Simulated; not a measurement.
System: rocksalt MgSe, space group Fm-3m, 2 atoms in the primitive cell, in a cell relaxed beforehand; cubic a = 5.451 Å. Here all lengths are changed by ±0.5 %, and the atoms are carried along without relaxing. Method: PBEsol, built-in PAW set, spin-orbit coupling, no magnetisation, 8×8×8 k mesh, 420 eV cutoff.

Unstrained, the conduction levels that are followed lie 1.63 eV (X), 2.36 eV (Γ) and 3.57 eV (L) above the valence top at Γ.

Q: How will the band edges respond?

A: For each 1 % of strain: −45 meV at X, −197 meV at Γ and −35 meV at L. Over dlnV = 3 % that gives deformation potentials of −1.5 eV at X, −6.6 eV at Γ and −1.2 eV at L, against the valence top.

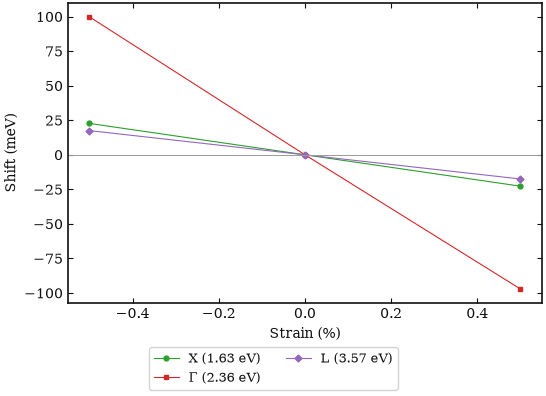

Shifts of the lowest conduction level at the points named, against the centre of the valence top at Γ (unstrained energies in the legend).

The PAW data sets were made with another functional. LDA, GGA and most meta-GGA functionals understate gaps.

Time and hardware: 3 timed runs behind this (inputs of 2 atoms) took 11 s of wall time each, on one thread of Arm Neoverse V2. The hosts were shared, so the times are rough. The program was a development build.
